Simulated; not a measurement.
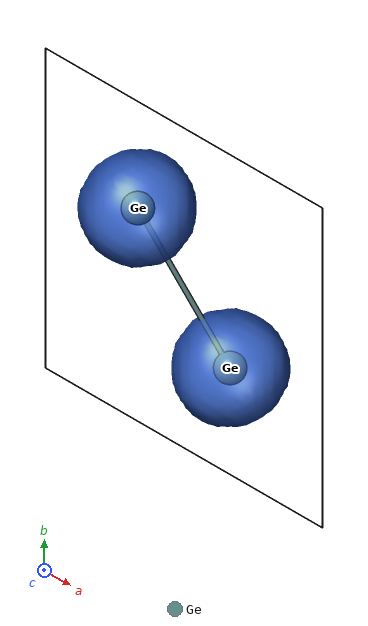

Figure. Ge. Isosurface of the valence electron density at 1 e/Å³ (blue), seen along the c axis. Sticks mark near contacts.

Space group P6₃/mmc; a cell that goes back to a database of computed crystals (as listed there, or changed since), not necessarily the ambient phase.

Theory: Kohn-Sham DFT of a periodic cell, PBEsol, spin-orbit coupling, built-in PAW.

The density is the valence pseudo-density of a PAW calculation; it isn't the true density close to the nuclei.

```yaml
crystal:
  lattice:
    - [3.99759, 0.00000, 0.00000]
    - [-1.99879, 3.46201, 0.00000]
    - [0.00000, 0.00000, 6.59938]
  atoms:
    - { symbol: Ge, position: [0.33333, 0.66667, 0.93710] }
    - { symbol: Ge, position: [0.66667, 0.33333, 0.43710] }
    - { symbol: Ge, position: [0.33333, 0.66667, 0.56290] }
    - { symbol: Ge, position: [0.66667, 0.33333, 0.06290] }
```

**What does this surface tell about the bonding?**

At this value the density breaks into separate islands; it holds about 70 % of the electrons treated as valence (semicore included). It bridges none of the near contacts. It is pinched off along the sampled Ge–Ge (2.45 Å) contacts. On the grid the lowest density along these lines, outside the cores, is 0.5 e/Å³ (Ge–Ge, 2.45 Å).

Time and hardware: the PBEsol band structure with spin-orbit coupling behind this (4 atoms in its input) took 68 s of wall time on 2 threads of AMD EPYC 7R43 (Zen 3), with a peak memory of 1.1 GiB. Launch command: `dft run input.yaml --threads 2 --pin off --max-ram 5632MiB --backend cpu --events-out ev --progress --plain --runs-dir out`. The host was shared, so the time is rough. The program was a development build.
